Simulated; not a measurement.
System: a slab cut from Ge (slab content Ge₈), space group Fd-3m (No. 227).

The given structure:
```
CELL_PARAMETERS angstrom
0.00000 2.81070 2.81070
2.81070 0.00000 2.81070
2.81070 2.81070 0.00000
ATOMIC_POSITIONS crystal
Ge 0.00000 0.00000 0.00000
Ge 0.25000 0.25000 0.25000
```

One of the inputs:
```
crystal:
  lattice:
    - [3.9749643228, 0.0, 0.0]
    - [-1.9874821614, 3.4424200827, 0.0]
    - [0.0, 0.0, 25.5480205315]
  atoms:
    - { symbol: Ge, position: [0.0, 0.0, 0.2935648181] }
    - { symbol: Ge, position: [0.6666666667, 0.3333333333, 0.3253240768] }
    - { symbol: Ge, position: [0.6666666667, 0.3333333333, 0.4206018531] }
    - { symbol: Ge, position: [0.3333333333, 0.6666666667, 0.4523611119] }
    - { symbol: Ge, position: [0.3333333333, 0.6666666667, 0.5476388881] }
    - { symbol: Ge, position: [0.0, 0.0, 0.5793981469] }
    - { symbol: Ge, position: [0.0, 0.0, 0.6746759232] }
    - { symbol: Ge, position: [0.6666666667, 0.3333333333, 0.7064351819] }
basis:
  ecutwfc: 420
kpoints:
  mp_grid: { grid: [9, 9, 1] }
hamiltonian:
  xc: lda
scf:
  occupations: { method: gaussian, width: 0.1 }
output:
  forces: true
  eigenvalues: true
  write_density: true
  write_potential: true
  elf: true
  volumetric_format: npy
relax:
  adjacent_minimum: "off"
  f_tol: 0.02
  max_steps: 60
efield:
  axis: 3
  dipole_correction: true
  ramp_width: 0.04
```

Launched with:
```bash
dft run input.yaml --threads 4 --pin off --max-ram 8192MiB --backend cpu --events-out ev --progress --plain --runs-dir out
```

How it was computed, with an electronic-structure code: spacing and rumpling of the atomic planes of a slab cut from the relaxed bulk cell along the Miller plane (conventional indices), bottom to top, after all atoms relax, plane waves with PAW datasets, Γ-centred k mesh. Level: LDA, no spin polarisation.

space group in which the indices count 227; Miller index h 1; Miller index k 1; Miller index l 1; top plane Ge; bottom plane Ge; planes 8; surface cell (1, 1); slab thickness as cut 10.55 Å; vacuum 15 Å; surface area 13.68 Å²; surface a 3.975 Å; surface b 3.975 Å; surface angle 120 °; slab atoms 8; wave cutoff 420 eV; k mesh 9×9×1; occupations Gaussian; smearing width 0.1 eV; boundary dipole corrected.

Describe the result: the spacing change of each pair of planes. The cases: 1–2; 2–3; 3–4; 4–5; 5–6; 6–7; 7–8.

The least value, −0.046 Å, is that of 1–2 and 7–8, and the largest, 0.057 Å, that of 2–3 and 6–7.

```tsv
pair of planes	spacing change (Å)	spacing to next (Å)
1–2	-0.046	0.765
2–3	0.057	2.491
3–4	-0.003	0.808
4–5	0.028	2.463
5–6	-0.003	0.808
6–7	0.057	2.491
7–8	-0.046	0.765
```

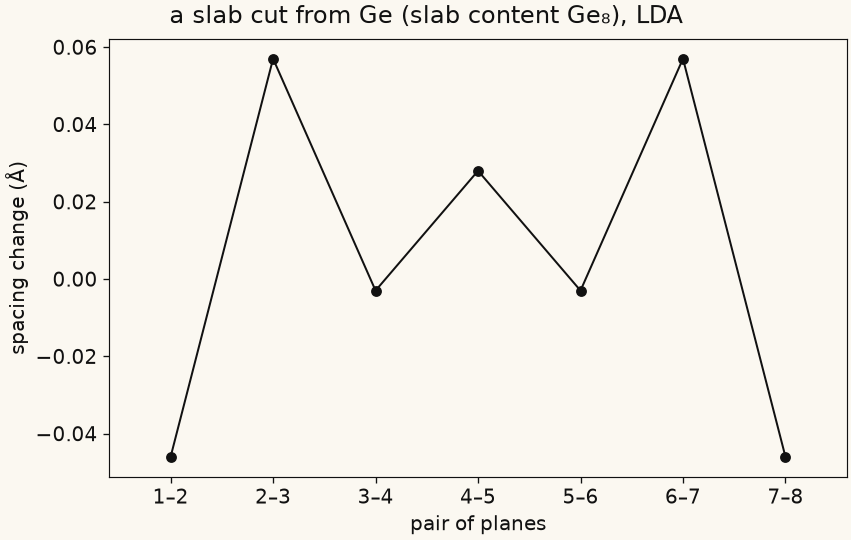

Keep in mind: the gap is small or closes, and spin-orbit coupling could change it; k mesh lowers the symmetry; xc potential rough in thin density.

Wall-clock times: LDA cell relaxation (2 atoms), 3.2 s; LDA single point (2 runs, 2 to 8 atoms), 2 to 8.8 s each; LDA relaxation (8 atoms), 30 s. They ran on 4 threads of Arm Neoverse V2. Each time covers all that its run computed. The hosts were shared, so the times are rough. The program was a development build.
